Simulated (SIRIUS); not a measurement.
## A series of single points on RuSi

System: RuSi (2 atoms in the cell).
Method: Kohn-Sham DFT of a periodic cell, PBEsol, dojo-sr-pbesol-0.4.1-standard, no spin polarisation (SIRIUS 7.12.0).

The 7 runs differ only in the geometry, by an even scaling of the cell at fixed fractional positions. The structure derives from a Materials Project entry.

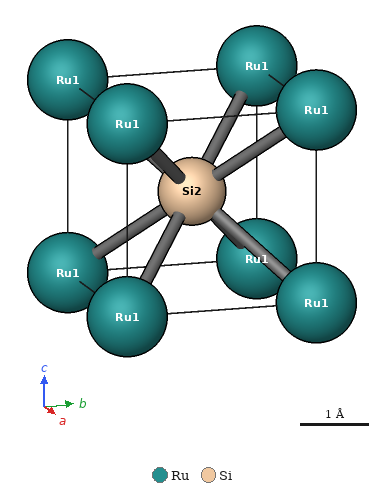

Figure 1. The structure of run 4 (ball-and-stick view of the cell of the calculation, seen slightly off an axis; atoms are numbered from 1 in the order of the input).

## Input of run 4
```
{
  "control": {
    "processing_unit": "cpu",
    "verbosity": 2,
    "num_bands_to_print": 17,
    "print_forces": true,
    "print_stress": true
  },
  "parameters": {
    "electronic_structure_method": "pseudopotential",
    "xc_functionals": ["XC_GGA_X_PBE_SOL", "XC_GGA_C_PBE_SOL"],
    "gk_cutoff": 9.2,
    "pw_cutoff": 18.4,
    "ngridk": [9, 9, 9],
    "shiftk": [0, 0, 0],
    "smearing": "fermi_dirac",
    "smearing_width": 0.0018374661,
    "num_bands": 17,
    "num_mag_dims": 0,
    "num_dft_iter": 100,
    "energy_tol": 1e-08,
    "density_tol": 1e-06
  },
  "iterative_solver": {
    "type": "davidson",
    "min_tolerance": 1e-10
  },
  "mixer": {
    "type": "anderson",
    "beta": 0.7,
    "max_history": 8
  },
  "settings": {
    "tol_ne": 1e-10,
    "pseudo_grid_cutoff": 6.5
  },
  "unit_cell": {
    "lattice_vectors": [
      [5.510675837729, 0.0, 0.0],
      [0.0, 5.510675837729, 0.0],
      [0.0, 0.0, 5.510675837729]
    ],
    "atom_coordinate_units": "lattice",
    "atom_types": ["Ru", "Si"],
    "atom_files": {
      "Si": "Si.json",
      "Ru": "Ru.json"
    },
    "atoms": {
      "Ru": [
        [0.0, 0.0, 0.0]
      ],
      "Si": [
        [0.5, 0.5, 0.5]
      ]
    }
  }
}
```

Command:
```bash
upf_to_json Si.upf
upf_to_json Ru.upf
OMP_NUM_THREADS=1 sirius.scf --input=sirius.json --output=out.json --task=0
```

Lattice vectors (Å) and fractional positions of run 4:
```
   2.916124    0.000000    0.000000
   0.000000    2.916124    0.000000
   0.000000    0.000000    2.916124
Ru  0.000000  0.000000  0.000000
Si  0.500000  0.500000  0.500000
```

Run 6 differs from it as follows:
```diff
-      [5.510675837729, 0.0, 0.0],
-      [0.0, 5.510675837729, 0.0],
-      [0.0, 0.0, 5.510675837729]
+      [5.583193046349, 0.0, 0.0],
+      [0.0, 5.583193046349, 0.0],
+      [0.0, 0.0, 5.583193046349]
```

## Results, with one run withheld

```csv
run,volume per atom (Å³),"free energy per atom, from the lowest run given (meV)",pressure (GPa)
1,11.655,36.71,18.01
2,11.903,14.37,10.91
3,12.151,2.47,4.51
4,12.399,0.00,−1.27
5,12.647,6.01,−6.46
6,12.895,?,?
7,13.143,40.03,−15.24
```

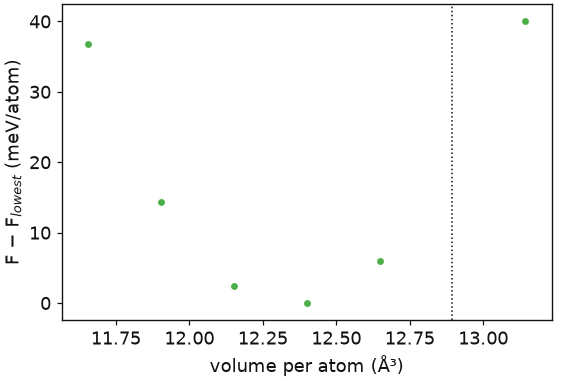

Figure 2. Free energy per atom of the runs given; the dotted line marks run 6.

Estimate the energy of run 6 from the others.

A cubic polynomial in V^(−2/3) (the Birch–Murnaghan form), fitted to the 6 runs given, misses them by at most 0.01 meV per atom. With x = V^(−2/3) − 0.18767 Å⁻², it reads F = −0.071162 + 607.42 x + 6.8878e+05 x² + 5.6091e+05 x³ (meV per atom). At run 6 it gives 19.60 meV per atom, and the run itself gives 19.62. The slope of the fit gives a pressure −dF/dV of −11.07 GPa there, and the run prints −11.10 GPa. The fit has its minimum at 12.344 Å³ per atom, where V d²F/dV² gives 278 GPa: the bulk modulus at this level, since symmetry fixes the shape and the positions.

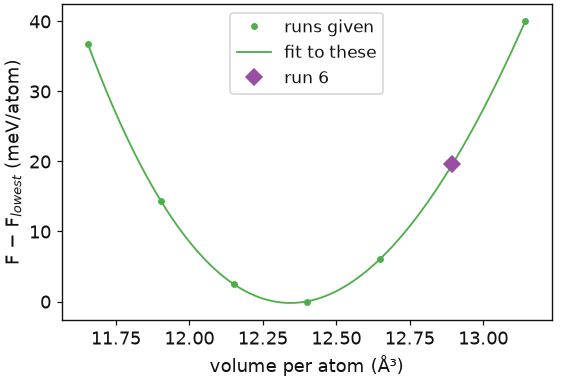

Figure 3. The fit and the withheld run.

## Some lines of the output (run 6)
```
[...]
[find] Total energy                   :    -105.30665263 (Ha),    -210.61330527 (Ry)
[find] Free energy (E-TS)             :    -105.30677133 (Ha),    -210.61354266 (Ry)
[find] Efermi                         :       0.68967660
[find] Total energy                   :    -105.30665268 (Ha),    -210.61330537 (Ry)
[find] Free energy (E-TS)             :    -105.30677141 (Ha),    -210.61354282 (Ry)
[find] Efermi                         :       0.68966724
[find] Total energy                   :    -105.30665270 (Ha),    -210.61330541 (Ry)
[find] Free energy (E-TS)             :    -105.30677144 (Ha),    -210.61354288 (Ry)
[find] Efermi                         :       0.68966505
[find] Total energy                   :    -105.30665270 (Ha),    -210.61330540 (Ry)
[find] Free energy (E-TS)             :    -105.30677145 (Ha),    -210.61354289 (Ry)
[find] Efermi                         :       0.68966226
[find] Efermi                         :       0.68966205
[find] Efermi                         :       0.68966211
```

Run times: 7 timed runs behind this (PBEsol single point; inputs of 2 atoms) took 28 to 36 s of wall time each (median 30 s), on one thread of Intel Xeon Platinum 8259CL (Skylake/Cascade Lake). The hosts were shared, so the times are rough.
